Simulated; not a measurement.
## Bi$_{2}$Pd: band-structure calculation

The run: band-structure calculation of Bi$_{2}$Pd (3 atoms in the cell). Method and program: DFT PBEsol, scalar-relativistic, plane waves, PAW, no spin polarisation.

The structure derives from an entry of the Crystallography Open Database. Figures and captions count atoms from 1; the log counts them from 0 in places.

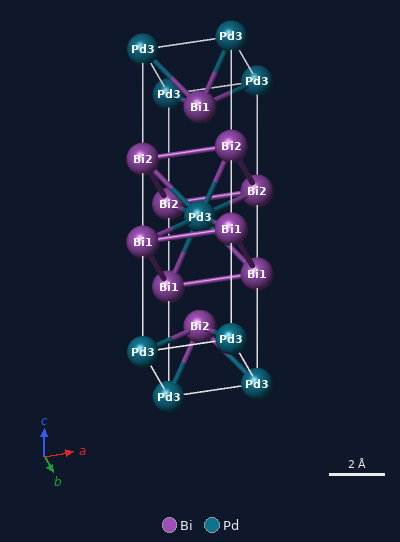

Figure 1. The structure (ball-and-stick view of the cell 2 times as large as that of the calculation, set on its symmetry axes, seen at an oblique angle; atoms are numbered from 1 in the order of the input).

## Input
```yaml
crystal:
  lattice:
    - [-1.6799498861, 1.6799498861, 6.3999301451]
    - [1.6799498861, -1.6799498861, 6.3999301451]
    - [1.6799498861, 1.6799498861, -6.3999301451]
  atoms:
    - { symbol: Bi, position: [0.3630299812, 0.3630299812, 0.0] }
    - { symbol: Bi, position: [0.6369700188, 0.6369700188, 0.0] }
    - { symbol: Pd, position: [0.0, 0.0, 0.0] }
basis:
  ecutwfc: 420
kpoints:
  mp_grid: { grid: [18, 18, 18] }
  band_path:
    path:
      - [[0.0, 0.0, 0.0], [0.0, 0.0, 0.5], [0.25, 0.25, 0.25], [0.0, 0.5, 0.0], [0.0, 0.0, 0.0], [0.5, 0.5, -0.5], [0.26722591, 0.73277409, -0.26722591]]
      - [[-0.26722591, 0.26722591, 0.26722591], [0.0, 0.0, 0.0]]
      - [[0.0, 0.0, 0.5], [-0.03445182, 0.03445182, 0.5]]
      - [[0.5, 0.5, -0.03445182], [0.5, 0.5, -0.5]]
    npoints: 14
hamiltonian:
  xc: pbesol
scf:
  occupations: { method: gaussian, width: 0.1 }
  n_extra_bands: 7
output:
  forces: true
  stress: true
  eigenvalues: true
  populations: true
  dos: { projected: true, de: 0.02, nscf_kmesh: { grid: [27, 27, 27] } }
  bader: true
  write_density: true
  write_potential: true
  elf: true
  volumetric_format: npy
```

Run on 1 thread of Intel Xeon @ 2.50GHz (Skylake/Cascade Lake), 189 GiB of memory available, shared host.

Run as:
```bash
dft run input.yaml --threads 1 --pin off --max-ram 2560MiB --backend cpu --events-out ev --progress --plain --runs-dir out
```

## What the program printed
```
basis.fft_grid_basis auto: the FFT boxes are laid along the combinations [[1, -1, 0], [0, 1, 0], [1, 0, 1]] of the cell's own vectors, 4.752, 6.827 and 3.360 Å long. The dense box has 32×48×24 points. Along the cell's own vectors, as sized, it would have 48×48×48, 3.00 times as many. Of the 16 symmetry operations that the crystal satisfies within crystal.symmetry.tolerance (time reversal apart; of a slab, those that keep its plane) the dense box along the cell's own vectors carries 16, and the one as laid loses 14 of those. basis.fft_grid_basis: typed keeps the cell's own vectors: state it where this run's energies or levels are differenced outside the engine with another run's, or held beside a run that keeps those vectors. Those combinations have planes normal to reciprocal vector 3, as the cell's own vectors have. Each planar average written beside output.write_density, output.write_potential has a row for each plane of the box: 24. The volumetric files lie along those combinations, not along the cell's own vectors: a cube or XSF file states them, and fields.json those of NumPy files.
scf.n_extra_bands = 7 over 24 filled bands (N_el = 48.0): the run solves 31 bands
Engine: dft, x86_64-unknown-linux-gnu
Pseudopotentials: kind: paw
Pseudopotential: Bi, paw, valence charge 15, recommended cutoff 420 eV (normal), Bi.paw
Pseudopotential: Pd, paw, valence charge 18, recommended cutoff 420 eV (normal), Pd.paw
Functional definition: PBEsol
  exchange = pbesol_x
  correlation = pbesol_c
Crystal: 3 atoms, lattice volume = 72.248 Å³
Basis set: ecut = 420 eV, 1417 PW (Γ), FFT grids on a1−a2, a2, a1+a3, exchange–correlation on 64×96×48 points (8 copies of the dense FFT grid, shifted against one another)
Bands: 31, of which v1, the nominal top of the filled ones, is band 24 counted from 1 (23 counted from 0)
Symmetry: 16 space group operations
Space group: I4/mmm (ITA 139), of the structure as read, at distance tolerance 4.2e-5 Å
k-points: 480 of 5832
Non-local potential: Bi, projectors of the file, l = 0: 2, l = 1: 2, l = 2: 2, l = 3: 2
Non-local potential: Pd, projectors of the file, l = 0: 2, l = 1: 2, l = 2: 2, l = 3: 1
PAW form: soft (Blöchl's): semilocal exchange-correlation on the pseudo side does not see the compensation charge
PAW frozen core: Bi, regenerated for the run's functional, and the local potential with it (the file was generated under x = pbe(κ = 0.804, μ = 0.2195149727645171), c = pbe(β = 0.06672455060314922))
PAW frozen core: Pd, regenerated for the run's functional, and the local potential with it (the file was generated under x = pbe(κ = 0.804, μ = 0.2195149727645171), c = pbe(β = 0.06672455060314922))
PAW one-centre angular grid: Bi, 590 points (default); XC on 64 Gauss nodes
PAW one-centre angular grid: Pd, 590 points (default); XC on 64 Gauss nodes
Initial density: superposition of atomic densities (neutral atoms: chi_scale 0, normalization atom), corrected by the library's trained network
Initial wavefunctions: pseudopotential atomic-orbital guess
Functional: x = pbesol(κ = 0.804, μ = 0.12345679012345678), c = pbesol(β = 0.046)
SCF iter   1: F=—  HF=-31391.371330 eV  |F-HF|=—  |Δ(HF+E_count)|=         —  Δρ=7.72e-3  dr2=6.53e-2  ethr=1.77e-3  ⟨swp⟩=7.4  Hψ=65261  notcnv=0  defer=25
preconditioner: auto → Kerker (q_TF=auto, 2.549 Å⁻¹)  [metal: Δε(μ)=0.019 eV  Ē_g=18.484 eV  σ=0.100 eV  W_gap=0.11  n_scr=20 (ndim 8)  ℏωp=27.6 eV  f_vac=0.000  D(μ)=1.28/eV (n_scr^D=2)]
SCF iter   2: F=—  HF=-31391.364562 eV  |F-HF|=—  |Δ(HF+E_count)|=   6.77e-3  Δρ=2.99e-3  dr2=1.27e-2  ethr=1.36e-4  ⟨swp⟩=1.0  Hψ=18737  notcnv=0  defer=34
SCF iter   3: F=—  HF=-31391.362996 eV  |F-HF|=—  |Δ(HF+E_count)|=   1.57e-3  Δρ=7.03e-4  dr2=1.19e-3  ethr=2.64e-5  ⟨swp⟩=1.8  Hψ=14565  notcnv=0  defer=34
SCF iter   4: F=—  HF=-31391.362820 eV  |F-HF|=—  |Δ(HF+E_count)|=   1.76e-4  Δρ=1.57e-4  dr2=6.34e-5  ethr=2.47e-6  ⟨swp⟩=2.0  Hψ=15767  notcnv=0  defer=34
SCF iter   5: F=—  HF=-31391.362811 eV  |F-HF|=—  |Δ(HF+E_count)|=   9.51e-6  Δρ=4.51e-5  dr2=4.64e-6  ethr=1.32e-7  ⟨swp⟩=2.0  Hψ=17861  notcnv=0  defer=34
SCF iter   6: F=—  HF=-31391.362810 eV  |F-HF|=—  |Δ(HF+E_count)|=   5.37e-7  Δρ=1.13e-5  dr2=1.72e-7  ethr=9.66e-9  ⟨swp⟩=2.0  Hψ=17003  notcnv=0  defer=34
SCF iter   7: F=-31391.362810 eV  HF=-31391.362810 eV  |F-HF|=5.35e-9  |Δ(HF+E_count)|=   2.74e-8  Δρ=3.58e-6  dr2=1.30e-8  ethr=2.08e-10  ⟨swp⟩=13.4  Hψ=117934  notcnv=0
SCF 1 converged in 7 iterations: F = -31391.362810 eV  dr2 = 1.30e-8
  greatest PAW one-centre occupation: 0.999 electrons in one spin orbital (limit 2), on the Pd atom at site 2 (counted from 0), in its partial waves of l = 0
NSCF: frozen V_eff on 130 k-points
NSCF: frozen V_eff on 1470 k-points
SCF converged after 7 iterations
Free energy (F): -31391.362810 eV
Harris-Foulkes:  -31391.362810 eV  (|F-HF|=5.35e-9)
Internal energy: -31391.356630 eV  (E = F + TS)
E sigma→0 (E₀):  -31391.359720 eV
Entropy (-TS):   -0.006180 eV (-2.060 meV/atom)
Fermi energy:    14.572361 eV
--- Per-component energies (eV) ---
  E_band       = -330.645116
  E_kinetic    = 1121.774629
  E_local      = -5415.089861  (includes V_loc(G=0)·N_el)
  E_nonlocal   = 1344.744506
  E_hartree    = 2012.603281
  E_xc         = -469.579787
  E_vxc        = -501.228930  (∫ρ·V_xc dr)
  E_paw        = -24705.142248  (= ΣΔE_a)
  E_vpaw       = -906.051818  (= ΣTr[D̂ρ^β])
  E_aug_tail   = -0.000740  (compensation charges beyond the density's cutoff)
  E_ewald      = -5281.148438
  E_core_change = 0.482029  (= ΣΔE_core)
  E_smearing   = -0.006180  (= −TS)
  E_closure    = 0.000000  (closes the sum)
  Σ components = -31391.362810   (vs F -31391.362810, Δ=0.00e0)
--- Forces (eV/Å), atoms counted from 1 ---
  atom   1  Bi     0.00000000     0.00000000    -0.00032181
  atom   2  Bi     0.00000000     0.00000000     0.00032181
  atom   3  Pd     0.00000000     0.00000000     0.00000000
  max |Σ_I F_I| component: 5.92e-31 eV/Å
--- Stress (GPa, compression-positive) ---
        0.004403       0.000000      -0.000000
        0.000000       0.004403       0.000000
       -0.000000       0.000000       0.004470
  P = ⅓ Tr σ = 0.0044 GPa (0.044 kbar)
--- Band table (eV; the first three rows and the last of 480) ---
  k-point 0: bands = ["-70.0953", "-35.8761", "-35.8613", "-35.8613", "-8.6749", "-8.6647", "-8.5928", "-8.5304", "-8.4762", "-8.4762", "-8.4548", "-8.4548", "-8.4354", "-8.4223", "0.8454", "2.8774", "8.1539", "10.5823", "11.3152", "11.3152", "11.7396", "11.9268", "16.4147", "16.9804", "16.9804", "17.6820", "17.6820", "19.2577", "20.5350", "21.3389", "23.3111"]
  k-point 1: bands = ["-70.0952", "-35.8760", "-35.8620", "-35.8620", "-8.6653", "-8.6554", "-8.5892", "-8.5264", "-8.4785", "-8.4761", "-8.4596", "-8.4565", "-8.4386", "-8.4264", "0.9236", "2.9292", "8.2486", "10.6019", "11.2698", "11.3428", "11.7417", "11.8697", "15.9759", "16.3487", "16.7311", "17.2547", "17.6920", "20.0075", "21.1660", "21.9162", "23.3694"]
  k-point 2: bands = ["-70.0950", "-35.8756", "-35.8638", "-35.8638", "-8.6375", "-8.6284", "-8.5791", "-8.5155", "-8.4852", "-8.4756", "-8.4728", "-8.4612", "-8.4483", "-8.4381", "1.1556", "3.0834", "8.5238", "10.6598", "11.1327", "11.4271", "11.6944", "11.7451", "15.0280", "15.3845", "16.1104", "16.4123", "17.8282", "21.2076", "22.5037", "23.2055", "23.4361"]
  k-point 479: bands = ["-70.0953", "-35.8761", "-35.8613", "-35.8613", "-8.6801", "-8.6595", "-8.6036", "-8.5183", "-8.4949", "-8.4949", "-8.4360", "-8.4360", "-8.4322", "-8.4255", "1.6001", "1.6733", "10.0660", "10.5823", "11.3575", "11.3575", "11.7972", "11.9269", "12.9377", "15.9939", "15.9939", "19.3209", "19.3209", "20.5084", "21.5556", "21.9400", "22.7123"]
--- Löwdin populations: 3 sites ---
  site symbol       q [e]
     0     Bi     15.1923
     1     Bi     15.1923
     2     Pd     17.3689
  spilling = 0.005137 (of n_electrons = 48.000000)
--- Bader charges: 3 sites ---
  site symbol  charge [e]  shift [e]
     0     Bi      0.2455     0.0000
     1     Bi      0.2455     0.0000
     2     Pd     -0.4909     0.0000
  estimated error of the sums over rays = 3.9e-4 e
```

## File populations.tsv
```
# site	symbol	l	j	q
# orbitals = lowdin
# n_electrons = 48.000000
# spilling = 0.005137
0	Bi	0_6S	-	1.934452
0	Bi	1_6P	-	3.259925
0	Bi	2_5D	-	9.997917
1	Bi	0_6S	-	1.934452
1	Bi	1_6P	-	3.259925
1	Bi	2_5D	-	9.997917
2	Pd	0_4S	-	1.997711
2	Pd	1_4P	-	5.996372
2	Pd	2_4D	-	9.374773
```

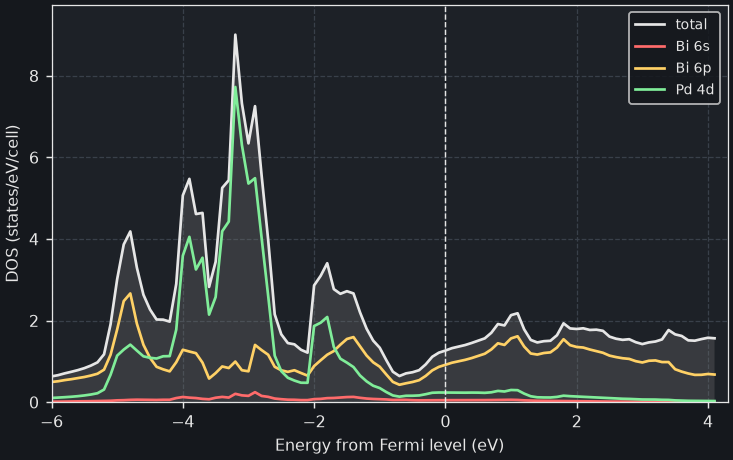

Figure 2. Density of states (projected on Löwdin-orthogonalised atomic shells), with energies from the Fermi level. There are states at the Fermi level: a metal at this level of theory.

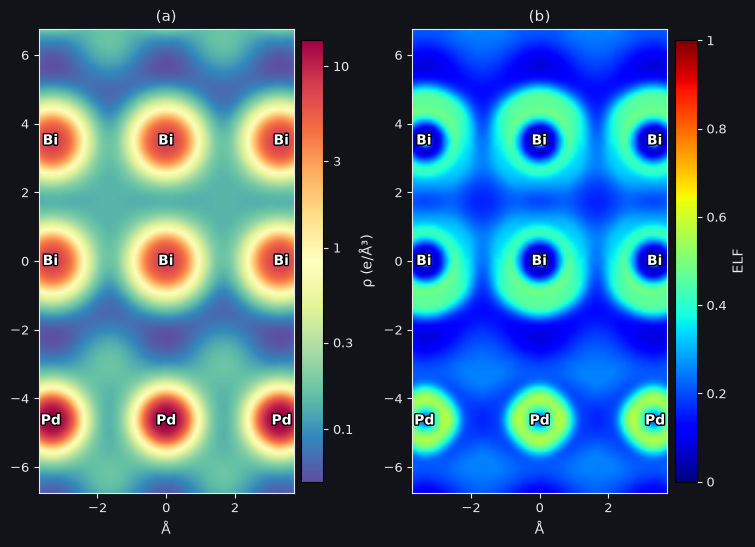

Figure 3. (a) valence electron density; (b) electron localisation function on the (100) plane of the conventional cell. The section cuts through Bi and Pd sites. Bi–Bi (3.36 Å): the density is about 0.17 e/Å³ at the midpoint; the ELF is about 0.25 at the midpoint; no localised pair between them. Away from the nuclei the density in this plane falls to 0.05 e/Å³ at its lowest. The strong features right at Bi and Pd lie inside the PAW spheres (semicore, d or f shells) and say nothing about bonding. The plotted fields are those of the smooth pseudo-waves, so they aren't physical inside the PAW spheres.

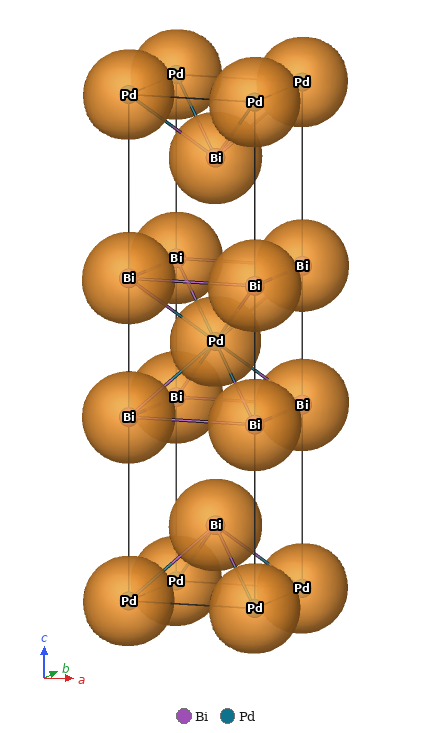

Figure 4. Isosurface of the valence pseudo-density at 0.4 e/Å³ (orange), seen slightly off an axis. Sticks mark near contacts. The outline is the cell set on symmetry axes. At this value the density breaks into separate islands; it holds about 80 % of the electrons treated as valence (semicore included). It is pinched off along the Bi–Pd (2.95 Å) and Bi–Bi (3.36 Å) contacts. On the grid the lowest density along these lines, outside the cores, is 0.26 e/Å³ (Bi–Pd, 2.95 Å) and 0.17 e/Å³ (Bi–Bi, 3.36 Å).

## Key numbers

| quantity | value |
| --- | --- |
| outcome | converged |
| space group (tolerance 0.01 Å) | I4/mmm (139) |
| electrons treated | 48 |
| free energy | −31391.3628 eV |
| Fermi energy | 14.572 eV |
| gap on the k-point mesh | none (metallic) |
| pressure | 0.00 GPa |
| largest force (length of the vector) | under 0.001 eV/Å |
| wall time | 8 min |
| peak memory | 1.9 GiB |

## Notes

Spin–orbit coupling is left out, which matters for Bi.
